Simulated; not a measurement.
System: Al₃Ni₂, space group P-3m1 (No. 164).

Starting cell:
```yaml
crystal:
  lattice:
    - [-4.00314, 0.00000, 0.00000]
    - [-2.00157, -3.46682, 0.00000]
    - [0.00000, 0.00000, 9.71893]
  atoms:
    - { symbol: Al, position: [0.00000, 0.00000, 0.62445] }
    - { symbol: Al, position: [0.00000, 0.00000, 0.12445] }
    - { symbol: Al, position: [0.33333, 0.33333, 0.94834] }
    - { symbol: Al, position: [0.33333, 0.33333, 0.44834] }
    - { symbol: Al, position: [0.66667, 0.66667, 0.80056] }
    - { symbol: Al, position: [0.66667, 0.66667, 0.30056] }
    - { symbol: Ni, position: [0.33333, 0.33333, 0.69724] }
    - { symbol: Ni, position: [0.33333, 0.33333, 0.19724] }
    - { symbol: Ni, position: [0.66667, 0.66667, 0.05166] }
    - { symbol: Ni, position: [0.66667, 0.66667, 0.55166] }
```

Computed with an electronic-structure code: rigid opening of a crystal across a plane by lengthening cell vector c along the normal, one cut a cell, unrelaxed, by plane-wave density functional theory with PAW datasets, free energies less that of the undisturbed cell; scalar-relativistic. Level: PBEsol, no spin polarisation.

```csv
setting,value
wave cutoff,420 eV
k mesh,13×13×5
occupations,Gaussian
smearing width,0.15 eV
k shift,"(0, 0, 0) (mesh steps)"
start,relaxed
height of the cut,0 (fraction of cell vector c)
```

Describe the result: the separation energy and traction against opening. The opening takes the values 0.0, 0.5, 1.0, 3.0 Å.

The separation energy rises from 0.0 mJ/m² at opening 0.0 Å to 5282.9 mJ/m² at 3.0 Å. The traction goes from −0.03 GPa at opening 0.0 Å to 3.72 GPa at 3.0 Å, not monotonically, with a high of 29.98 GPa at 0.5 Å.

| opening (Å) | separation energy (mJ/m²) | traction (GPa) |
| --- | --- | --- |
| 0.0 | 0.0 | −0.03 |
| 0.5 | 979.7 | 29.98 |
| 1.0 | 2507.5 | 28.70 |
| 3.0 | 5282.9 | 3.72 |

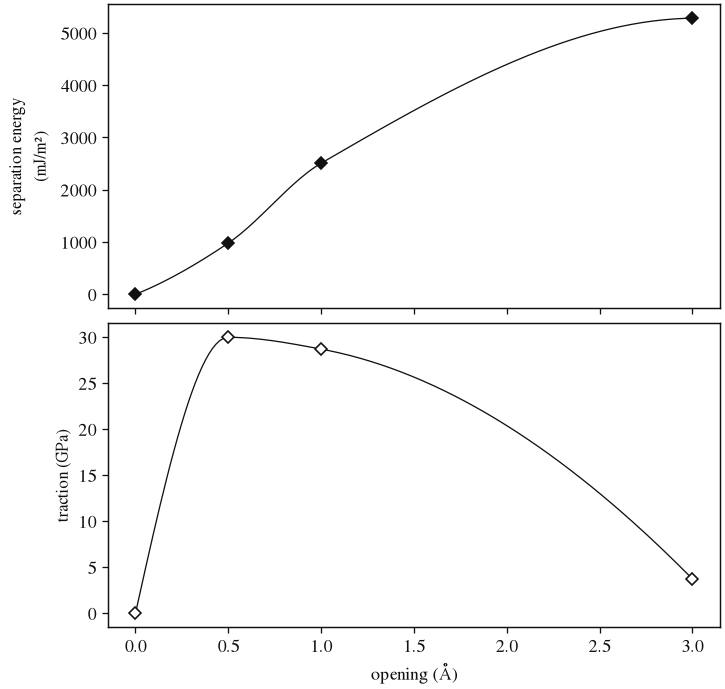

Limits of the calculation: no spin polarisation, a magnetic state may lie lower.

Run times: 4 of the runs behind this (PBEsol single point; inputs of 10 atoms) took 31 to 65 s of wall time each, on 2 threads of Arm Neoverse V2. Launch command: `dft run input.yaml --threads 2 --pin off --max-ram 5120MiB --backend cpu --events-out ev --progress --plain --runs-dir out`. The hosts were shared with other jobs. The program was a development build.
